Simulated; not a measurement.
# La2O3: a changed input and its effect

System: La2O3 (P-62m, 5 atoms in the cell).
Method of run 1: DFT BLYP + D3(BJ), scalar-relativistic, plane waves, PAW, no spin polarisation.

The structure derives from an entry of the Crystallography Open Database. Text and figures count atoms from 1; the logs count them from 0 in places.

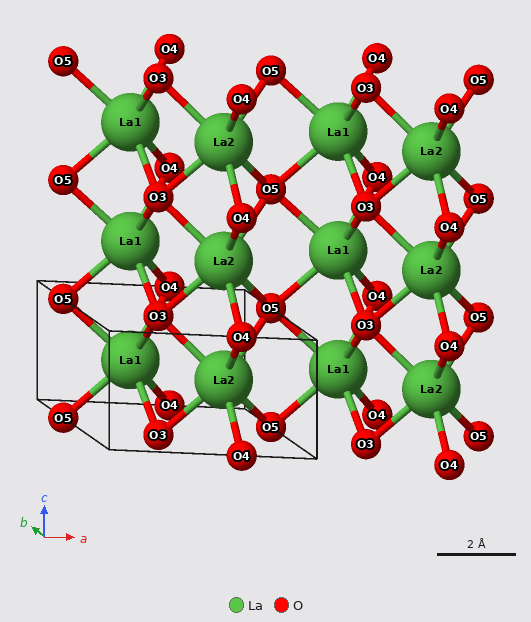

Fig. 1: The starting structure (ball-and-stick view of the cell of the calculation, repeated 2 × 1 × 3, seen slightly off an axis; atoms are numbered from 1 in the order of the input).

## Input file, run 1
```yaml
crystal:
  lattice:
    - [5.4547073569, 0.0, 0.0]
    - [-2.7273536784, 4.7239151413, 0.0]
    - [0.0, 0.0, 3.1768259541]
  atoms:
    - { symbol: La, position: [0.3333333333, 0.6666666667, 0.500032437] }
    - { symbol: La, position: [0.6666666667, 0.3333333333, 0.499967563] }
    - { symbol: O, position: [0.3624482451, 0.3624482451, 0.0] }
    - { symbol: O, position: [0.6375517549, 0.0, 0.0] }
    - { symbol: O, position: [0.0, 0.6375517549, 0.0] }
basis:
  ecutwfc: 420
  ecutrho_ratio: 4
kpoints:
  mp_grid: { grid: [8, 8, 4] }
hamiltonian:
  xc: blyp
  dispersion: d3bj
scf:
  occupations: { method: gaussian, width: 0.05 }
output:
  forces: true
  stress: true
  eigenvalues: true
relax:
  f_tol: 0.02
  max_steps: 40
  cell: { stress_tol: 0.2, fix: [volume] }
```

Command:
```bash
dft run input.yaml --threads 8 --pin off --max-ram 12288MiB --backend cpu --events-out ev --progress --plain --runs-dir out
```

Hardware: 8 threads of Arm Neoverse V1, 24 GiB of memory available, shared host.

## Output, shortened to warnings, some set-up lines, iterations and results (run 1)
```
Basis set: ecut = 420 eV, 1589 PW (Γ), exchange–correlation on 80×80×48 points (8 copies of the dense FFT grid, shifted against one another)
Symmetry: 6 space group operations
k-points: 35 of 256 (time reversal used)
Initial density: superposition of atomic densities (neutral atoms: chi_scale 0, normalization atom), corrected by the library's trained network
[...]
SCF iter   1: F=—  HF=-14255.492430 eV  |F-HF|=—  |Δ(HF+E_count)|=         —  Δρ=2.46e-2  dr2=4.14e-1  ethr=1.77e-3  ⟨swp⟩=6.0  Hψ=4252  notcnv=0
SCF iter   2: F=—  HF=-14255.411791 eV  |F-HF|=—  |Δ(HF+E_count)|=   8.06e-2  Δρ=9.72e-3  dr2=6.32e-2  ethr=1.04e-3  ⟨swp⟩=3.1  Hψ=1910  notcnv=0  defer=35
SCF iter   3: F=—  HF=-14255.399333 eV  |F-HF|=—  |Δ(HF+E_count)|=   1.25e-2  Δρ=2.78e-3  dr2=6.21e-3  ethr=1.58e-4  ⟨swp⟩=3.0  Hψ=1368  notcnv=0  defer=35
SCF iter   4: F=—  HF=-14255.398365 eV  |F-HF|=—  |Δ(HF+E_count)|=   9.68e-4  Δρ=3.85e-4  dr2=2.98e-4  ethr=1.55e-5  ⟨swp⟩=2.5  Hψ=1696  notcnv=0  defer=35
SCF iter   5: F=—  HF=-14255.398325 eV  |F-HF|=—  |Δ(HF+E_count)|=   3.98e-5  Δρ=1.22e-4  dr2=2.53e-5  ethr=7.44e-7  ⟨swp⟩=2.1  Hψ=1158  notcnv=0  defer=35
[... 39 lines ...]
SCF iter   2: F=—  HF=-14255.413465 eV  |F-HF|=—  |Δ(HF+E_count)|=   1.04e-4  Δρ=2.82e-5  dr2=7.08e-8  ethr=6.52e-10  ⟨swp⟩=2.1  Hψ=1581  notcnv=0
SCF iter   3: F=—  HF=-14255.413468 eV  |F-HF|=—  |Δ(HF+E_count)|=   2.60e-6  Δρ=5.08e-6  dr2=1.79e-8  ethr=1.77e-10  ⟨swp⟩=2.0  Hψ=1505  notcnv=0
SCF iter   4: F=-14255.413468 eV  HF=-14255.413468 eV  |F-HF|=4.37e-10  |Δ(HF+E_count)|=   3.55e-9  Δρ=8.70e-7  dr2=4.21e-10  ethr=2.00e-12  ⟨swp⟩=6.9  Hψ=4345  notcnv=0
SCF 6 converged in 4 iterations: F = -14255.413468 eV  dr2 = 4.21e-10
relax step   6: F+E_penalty+E_count = -14255.41346756 eV  Δ(F+E_penalty+E_count) = -1.404e-4 eV  max|allowed force component| = 3.037e-4 eV/Å  Δτ_max = 0.0000 Å  P = +19.184 …
basis re-selected at this cell: Δ(F+E_penalty+E_count) = -1.404e-4 eV, ΔP = +0.004 GPa vs the last step (what re-selecting the basis moved, of the pressure what is left beyond the Pulay correction that the steps carried, after the strain that the cell walked since its last selection, with what the …
SCF converged after 4 iterations
Free energy (F): -14255.413468 eV
Harris-Foulkes:  -14255.413468 eV  (|F-HF|=4.37e-10)
Internal energy: -14255.413468 eV  (E = F + TS)
E sigma→0 (E₀):  -14255.413468 eV
Fermi energy:    11.449058 eV
--- Per-component energies (eV) ---
  E_band       = -10.693924
  E_kinetic    = 929.666865
  E_local      = -1865.714151  (includes V_loc(G=0)·N_el)
  E_nonlocal   = 341.752677
  E_hartree    = 700.218192
  E_xc         = -500.264509
  E_vxc        = -577.781263  (∫ρ·V_xc dr)
  E_paw        = -11362.656314  (= ΣΔE_a)
  E_vpaw       = -239.062506  (= ΣTr[D̂ρ^β])
  E_aug_tail   = 0.007457  (compensation charges beyond the density's cutoff)
  E_ewald      = -2495.510621
  E_disp       = -3.097027  (pairwise vdW)
  E_core_change = 0.183963  (= ΣΔE_core)
  E_smearing   = -0.000000  (= −TS)
  E_closure    = 0.000000  (closes the sum)
  Σ components = -14255.413468   (vs F -14255.413468, Δ=0.00e0)
--- Forces (eV/Å), atoms counted from 1 ---
  atom   1  La    -0.00000000    -0.00000000    -0.00011524
  atom   2  La     0.00000000     0.00000000     0.00011524
  atom   3  O     -0.00015186    -0.00026303     0.00000000
  atom   4  O      0.00030372    -0.00000000     0.00000000
  atom   5  O     -0.00015186     0.00026303    -0.00000000
  max |Σ_I F_I| component: 1.62e-17 eV/Å
--- Stress (GPa, compression-positive) ---
       19.161722      -0.000000       0.000000
       -0.000000      19.161722       0.000000
       -0.000000       0.000000      19.227555
  P = ⅓ Tr σ = 19.1837 GPa (191.837 kbar)
--- Relaxed structure (5 steps of the walk, 3 accepted, 1 SCFs on fresh bases) ---
  F+E_penalty+E_count = -14255.41346756 eV   max|allowed force component| = 3.037e-4 eV/Å   (the final SCF, on the basis selected at the relaxed cell)
  cell:  # Å, volume = 81.8591 Å³
    - [5.437681692149246, -2.877734221398454e-11, 6.320510278069592e-19]
    - [-2.7188408460497007, 4.7091704831091885, -3.1602551390058197e-19]
    - [3.681070272101141e-19, 4.864006586815815e-34, 3.1967507133139175]
  atoms:
[...]
```

For run 2 the input was changed thus:
```diff
-  xc: blyp
-  dispersion: d3bj
+  xc: revpbe
+  dispersion: d4
```

Predict how the results change.

The total energies belong to different models, so their difference says nothing on which is more stable or more accurate. The gap on the mesh goes from 1.75 to 1.58 eV. The pressure goes from 19.18 to 19.36 GPa. The functional changes from BLYP to revPBE. The SCF takes 21 iterations over all geometry steps against 37. On the same kind of shared host run 2 took about 0.64 times as long.

## Output, shortened to warnings, some set-up lines, iterations and results (run 2)
```
Basis set: ecut = 420 eV, 1589 PW (Γ), exchange–correlation on 80×80×48 points (8 copies of the dense FFT grid, shifted against one another)
Symmetry: 6 space group operations
k-points: 35 of 256 (time reversal used)
Initial density: superposition of atomic densities (neutral atoms: chi_scale 0, normalization atom), corrected by the library's trained network
[...]
SCF iter   1: F=—  HF=-14227.969277 eV  |F-HF|=—  |Δ(HF+E_count)|=         —  Δρ=6.60e-3  dr2=3.05e-2  ethr=1.77e-3  ⟨swp⟩=5.9  Hψ=4227  notcnv=0
SCF iter   2: F=—  HF=-14227.969806 eV  |F-HF|=—  |Δ(HF+E_count)|=   5.29e-4  Δρ=3.59e-3  dr2=4.82e-3  ethr=7.64e-5  ⟨swp⟩=3.3  Hψ=1979  notcnv=0  defer=35
SCF iter   3: F=—  HF=-14227.970507 eV  |F-HF|=—  |Δ(HF+E_count)|=   7.01e-4  Δρ=1.66e-3  dr2=1.17e-3  ethr=1.21e-5  ⟨swp⟩=2.0  Hψ=1350  notcnv=0  defer=35
SCF iter   4: F=—  HF=-14227.971671 eV  |F-HF|=—  |Δ(HF+E_count)|=   1.16e-3  Δρ=4.34e-4  dr2=1.09e-4  ethr=2.93e-6  ⟨swp⟩=2.6  Hψ=1643  notcnv=0  defer=35
SCF iter   5: F=—  HF=-14227.971825 eV  |F-HF|=—  |Δ(HF+E_count)|=   1.54e-4  Δρ=5.72e-5  dr2=3.28e-6  ethr=2.73e-7  ⟨swp⟩=2.0  Hψ=1422  notcnv=0  defer=35
[... 19 lines ...]
SCF iter   1: F=—  HF=-14227.971915 eV  |F-HF|=—  |Δ(HF+E_count)|=         —  Δρ=5.21e-6  dr2=2.85e-9  ethr=6.83e-8  ⟨swp⟩=4.7  Hψ=7400  notcnv=0
SCF iter   2: F=—  HF=-14227.971874 eV  |F-HF|=—  |Δ(HF+E_count)|=   4.07e-5  Δρ=2.73e-6  dr2=9.39e-10  ethr=7.12e-12  ⟨swp⟩=3.7  Hψ=2350  notcnv=0
SCF iter   3: F=-14227.971874 eV  HF=-14227.971874 eV  |F-HF|=3.42e-10  |Δ(HF+E_count)|=   6.95e-9  Δρ=4.16e-7  dr2=9.68e-11  ethr=2.00e-12  ⟨swp⟩=9.4  Hψ=4095  notcnv=0
SCF 4 converged in 3 iterations: F = -14227.971874 eV  dr2 = 9.68e-11
relax step   4: F+E_penalty+E_count = -14227.97187427 eV  Δ(F+E_penalty+E_count) = -2.212e-6 eV  max|allowed force component| = 2.494e-3 eV/Å  Δτ_max = 0.0000 Å  P = +19.359 …
basis re-selected at this cell: Δ(F+E_penalty+E_count) = -2.212e-6 eV, ΔP = -0.000 GPa vs the last step (what re-selecting the basis moved, of the pressure what is left beyond the Pulay correction that the steps carried, after the strain that the cell walked since its last selection, with what the …
SCF converged after 3 iterations
Free energy (F): -14227.971874 eV
Harris-Foulkes:  -14227.971874 eV  (|F-HF|=3.42e-10)
Internal energy: -14227.971874 eV  (E = F + TS)
E sigma→0 (E₀):  -14227.971874 eV
Fermi energy:    11.197953 eV
--- Per-component energies (eV) ---
  E_band       = -21.499860
  E_kinetic    = 931.048452
  E_local      = -1894.490719  (includes V_loc(G=0)·N_el)
  E_nonlocal   = 335.891260
  E_hartree    = 714.842824
  E_xc         = -509.574728
  E_vxc        = -588.966373  (∫ρ·V_xc dr)
  E_paw        = -11325.882487  (= ΣΔE_a)
  E_vpaw       = -234.675667  (= ΣTr[D̂ρ^β])
  E_aug_tail   = 0.007246  (compensation charges beyond the density's cutoff)
  E_ewald      = -2477.610427
  E_disp       = -2.077232  (pairwise vdW)
  E_core_change = -0.126064  (= ΣΔE_core)
  E_smearing   = -0.000000  (= −TS)
  E_closure    = 0.000000  (closes the sum)
  Σ components = -14227.971874   (vs F -14227.971874, Δ=0.00e0)
--- Forces (eV/Å), atoms counted from 1 ---
  atom   1  La    -0.00000000    -0.00000000    -0.00023338
  atom   2  La    -0.00000000     0.00000000     0.00023338
  atom   3  O     -0.00124676    -0.00215945    -0.00000000
  atom   4  O      0.00249352    -0.00000000     0.00000000
  atom   5  O     -0.00124676     0.00215945     0.00000000
  max |Σ_I F_I| component: 1.82e-17 eV/Å
--- Stress (GPa, compression-positive) ---
       19.359247      -0.000000       0.000000
        0.000000      19.359247       0.000000
        0.000000       0.000000      19.358382
  P = ⅓ Tr σ = 19.3590 GPa (193.590 kbar)
--- Relaxed structure (3 steps of the walk, 2 accepted, 1 SCFs on fresh bases) ---
  F+E_penalty+E_count = -14227.97187427 eV   max|allowed force component| = 2.494e-3 eV/Å   (the final SCF, on the basis selected at the relaxed cell)
  cell:  # Å, volume = 81.8591 Å³
    - [5.452476502591332, -2.885563924020401e-11, 8.259197713897641e-20]
    - [-2.7262382512706758, 4.72198316479625, -4.1295988569109415e-20]
    - [4.810163394801075e-20, 1.6439617512885996e-34, 3.1794260517635315]
  atoms:
[...]
```

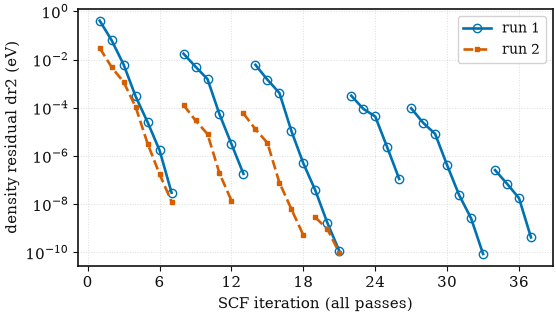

Fig. 2: Convergence of the two runs: density residual dr2 against the SCF iteration. A break in a curve parts two SCF passes. Run 1 takes 37 iterations in all, and run 2 takes 21.

## The two runs side by side

| quantity | run 1 | run 2 |
| --- | --- | --- |
| outcome | converged | converged |
| free energy per atom (eV) | −2851.0827 | −2845.5944 |
| gap on the mesh (eV) | 1.75 | 1.58 |
| pressure (GPa) | 19.18 | 19.36 |
| largest force (eV/Å) | 0.000 | 0.002 |
| SCF iterations | 37 | 21 |
| irreducible k-points | 35 | 35 |
| wall time (shared host) | 9 s | 5.7 s |

For run 1: The cell is under a pressure of 19.2 GPa at this level, so it is not at its volume of zero pressure. For run 2: The cell is under a pressure of 19.4 GPa at this level, so it is not at its volume of zero pressure.
